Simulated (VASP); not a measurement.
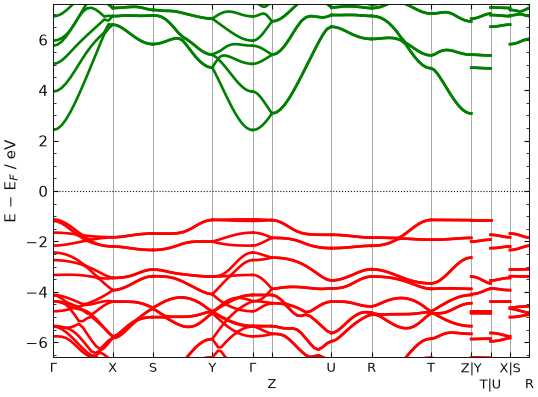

Band structure of Al$_{2}$O$_{3}$, space group Pnnm (No. 58), 10 atoms in the cell (a = 4.61 Å, b = 9.56 Å, c = 3.12 Å, α = 90.00°, β = 90.00°, γ = 90.00°). Computed with VASP: PW91, VASP PAW PBE potentials, release 64 (Al, O), no spin polarisation, no spin-orbit coupling, 5×3×7 k mesh, 520 eV cutoff. Energies are counted from the Fermi level.

The bands leave a gap. The gap along this path is 3.54 eV and direct: both edges lie at Γ. At Y the top valence band lies only 0.02 eV lower. The top valence level at Γ is a single band, not degenerate (spin aside). The next level lies only 0.06 eV lower. The top valence band spans 0.7 eV and the lowest conduction band 4.2 eV. The direct gaps are 8.43 eV at X, 6.04 eV at Y and 7.88 eV at R.

The PAW data sets were made with another functional. LDA, GGA and most meta-GGA functionals understate gaps. The usual form of Al2O3 is corundum. In reduced coordinates of the cell that was run, X is (0, 0, 0.5), S is (0.5, 0, 0.5), Y is (0.5, 0, 0), Z is (0, 0.5, 0), U is (0, 0.5, 0.5), R is (0.5, 0.5, 0.5) and T is (0.5, 0.5, 0).

Cost: the PW91 band structure behind this (10 atoms in its input) took 6.4 min of wall time on one MPI rank of AMD EPYC 9R45 (Zen 5). Launch command: `mpirun -np 1 vasp_std > vasp.out`. The host was shared with other jobs.
